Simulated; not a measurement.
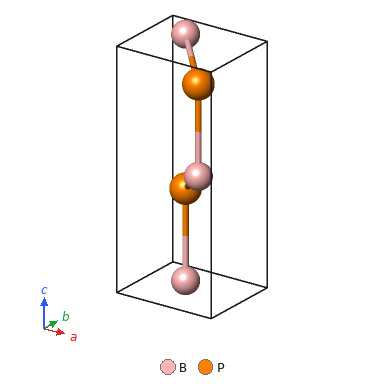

System: BP, space group P6_3mc (No. 186). The picture shows the conventional cell.

Input file:
```
crystal:
  lattice:
    - [3.0800971702, 0.0, 0.0]
    - [-1.5400485851, 2.6674423955, 0.0]
    - [0.0, 0.0, 5.1170832913]
  atoms:
    - { symbol: B, position: [0.6666666667, 0.3333333333, 0.5007406378] }
    - { symbol: B, position: [0.3333333333, 0.6666666667, 0.0007406378] }
    - { symbol: P, position: [0.6666666667, 0.3333333333, 0.8742593622] }
    - { symbol: P, position: [0.3333333333, 0.6666666667, 0.3742593622] }
basis:
  ecutwfc: 420
kpoints:
  mp_grid: { grid: [12, 12, 8] }
hamiltonian:
  xc: lda
scf:
  occupations: { method: fixed }
output:
  eigenvalues: true
phonons:
  method: dfpt
  dielectric: true
  rigid_motions: translations
  eigenvectors: true
```

Run as:
```bash
dft run input.yaml --threads 1 --pin off --max-ram 3072MiB --backend cpu --events-out ev --progress --plain --runs-dir out
```

Method: infrared-active and silent optical phonons at the zone centre of an insulator with atoms at rest in the given cell, intensity summed over the level, zero macroscopic field, imaginary frequencies are negative; PAW. Level: LDA, no spin polarisation.

wave cutoff 420 eV; k mesh 12×12×8; occupations fixed; pressure 15 GPa.

Predict the infrared spectrum of the zone-centre phonons.

The strongest infrared line is at 879.9 cm⁻¹, followed by 870.8 (53 % of it).

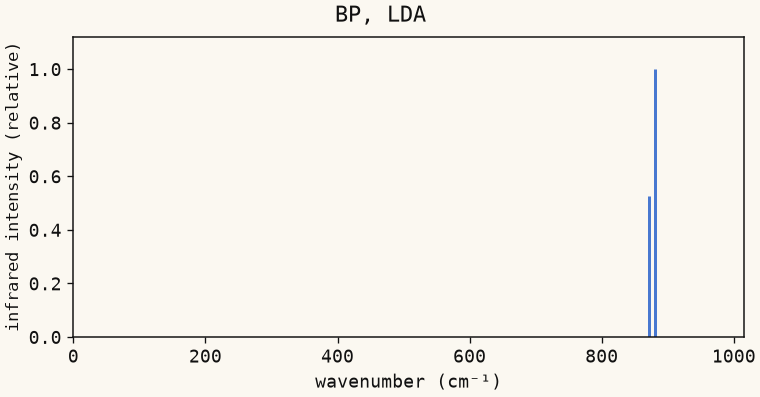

The spectrum is scaled to its strongest line. These are zero-field (TO) frequencies; inactive modes don't show.

Limits of the calculation: a crossing between the sampled k points may be missed; gap may have closed between mesh points.

The LDA phonon run behind this took 2.4 min of wall time on one thread of Intel Xeon Platinum 8488C (Sapphire Rapids), with a peak memory of 0.99 GiB. The host was shared, so the time is rough. The program was a development build.
